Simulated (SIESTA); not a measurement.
# A series of single points on CuAu3

System: CuAu3 (Pm-3m, 4 atoms in the cell).
Method: Kohn-Sham DFT of a periodic cell, PBEsol, PseudoDojo 0.4 standard, converted to PSML, no spin polarisation (SIESTA 5.4.2).

The 7 runs differ only in the geometry, by an even scaling of the cell at fixed fractional positions. The structure derives from an entry of the Crystallography Open Database.

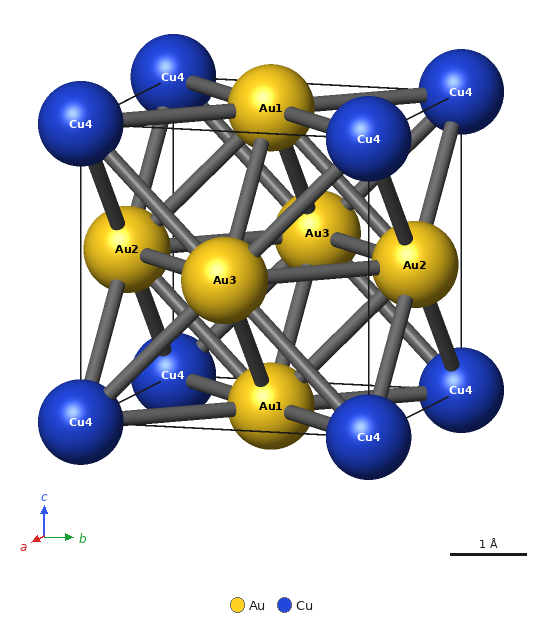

Figure 1. The structure of run 4 (ball-and-stick view of the cell of the calculation, seen slightly off an axis; atoms are numbered from 1 in the order of the input).

## Input of run 4
```
SystemName                      CuAu3
SystemLabel                     CuAu3
NumberOfSpecies                 2
NumberOfAtoms                   4
%block ChemicalSpeciesLabel
  1  79 Au
  2  29 Cu
%endblock ChemicalSpeciesLabel

LatticeConstant                 1.0 Ang
%block LatticeVectors
     3.9800000000     0.0000000000     0.0000000000
     0.0000000000     3.9800000000     0.0000000000
     0.0000000000     0.0000000000     3.9800000000
%endblock LatticeVectors
AtomicCoordinatesFormat         Fractional
%block AtomicCoordinatesAndAtomicSpecies
     0.5000000000     0.5000000000     0.0000000000  1  Au
     0.5000000000     0.0000000000     0.5000000000  1  Au
     0.0000000000     0.5000000000     0.5000000000  1  Au
     0.0000000000     0.0000000000     0.0000000000  2  Cu
%endblock AtomicCoordinatesAndAtomicSpecies

%block kgrid.MonkhorstPack
    7   0   0  0.0
    0   7   0  0.0
    0   0   7  0.0
%endblock kgrid.MonkhorstPack
XC.Functional                   GGA
XC.Authors                      PBEsol
PAO.BasisSize                   DZP
PAO.EnergyShift                 0.003 Ry
Mesh.Cutoff                     800 Ry
OccupationFunction              FD
ElectronicTemperature           0.05 eV
MaxSCFIterations                120
SCF.MustConverge                false
SCF.Mixer.Method                Pulay
SCF.Mixer.Weight                0.25
SCF.Mixer.History               8
SCF.DM.Tolerance                5.0e-05
SCF.H.Tolerance                 1.0e-03 eV
WriteForces                     true
Charge.Mulliken                 end
%block PAO.Basis
  Au 5
  n=5 0 2
    2.662 0.000
  n=6 0 2
    6.968 0.000
  n=5 1 2
    3.170 0.000
  n=6 1 1
    6.968
  n=5 2 2
    5.436 0.000
  Cu 5
  n=3 0 2
    2.374 0.000
  n=4 0 2
    7.224 0.000
  n=3 1 2
    2.662 0.000
  n=4 1 1
    7.224
  n=3 2 2
    4.908 0.000
%endblock PAO.Basis
```

Command:
```bash
siesta < CuAu3.fdf > CuAu3.out 2>&1
```

Run 3 differs from it as follows:
```diff
-     3.9800000000     0.0000000000     0.0000000000
-     0.0000000000     3.9800000000     0.0000000000
-     0.0000000000     0.0000000000     3.9800000000
+     3.9532877857     0.0000000000     0.0000000000
+     0.0000000000     3.9532877857     0.0000000000
+     0.0000000000     0.0000000000     3.9532877857
```

## Results, with one run withheld

```tsv
run	volume per atom (Å³)	free energy per atom, from the lowest run given (meV)	pressure (GPa)
1	14.816	35.16	12.44
2	15.131	15.30	7.92
3	15.446	?	?
4	15.761	0.00	0.06
5	16.076	3.18	−3.19
6	16.392	12.15	−5.77
7	16.707	25.82	−8.15
```

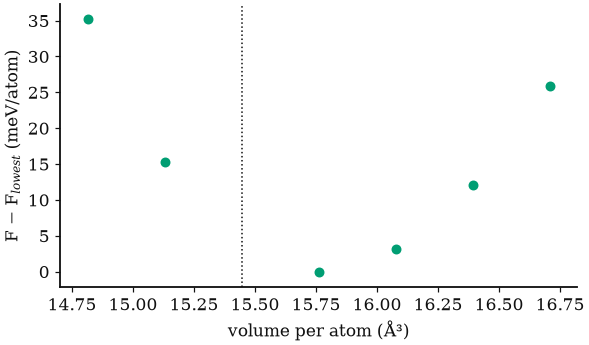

Figure 2. Free energy per atom of the runs given; the dotted line marks run 3.

Estimate the energy of run 3 from the others.

A cubic polynomial in V^(−2/3) (the Birch–Murnaghan form), fitted to the 6 runs given, misses them by at most 0.17 meV per atom. With x = V^(−2/3) − 0.15888 Å⁻², it reads F = 0.18401 − 201.09 x + 7.3769e+05 x² + 4.1918e+06 x³ (meV per atom). At run 3 it gives 3.85 meV per atom, and the run itself gives 3.74. The slope of the fit gives a pressure −dF/dV of 3.73 GPa there, and the run prints 3.90 GPa. The two needn't agree exactly: the fit is approximate, and the printed stress carries an error of its own. The fit has its minimum at 15.770 Å³ per atom, where V d²F/dV² gives 169 GPa: the bulk modulus at this level, since symmetry fixes the shape and the positions.

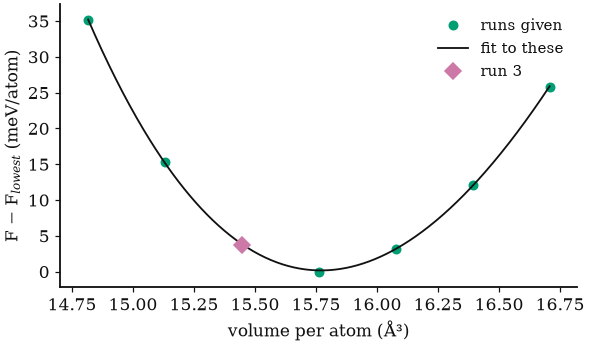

Figure 3. The fit and the withheld run.

## Some lines of the output (run 3)
```
[...]
outcell: Cell volume (Ang**3)        :     61.7839
stepf: Fermi-Dirac step function
siesta: Etot    =    -17166.254747
siesta: FreeEng =    -17166.266707
        iscf     Eharris(eV)        E_KS(eV)     FreeEng(eV)     dDmax    Ef(eV) dHmax(eV)
siesta: E_KS(eV) =           -17188.3289
siesta: E_KS - E_eggbox =    -17188.3289
siesta: Etot    =    -17188.328902
siesta: FreeEng =    -17188.341021
siesta:         Fermi =      -2.369398
siesta: Cell volume =         61.783896 Ang**3
    Orbital volume contribution        =           3.225212 eV
```

Notes: Points of doubt noted for this run: mulliken charges of long orbitals. Spin–orbit coupling is left out, which matters for Au. With a small basis of atomic orbitals these values can differ much from converged plane-wave results.

Cost: 7 timed runs behind this (PBEsol single point; inputs of 4 atoms) took 3.9 to 5.3 min of wall time each (median 4.4 min), on one thread of Intel Xeon at 2.5 GHz (Skylake/Cascade Lake). The hosts were shared with other jobs.
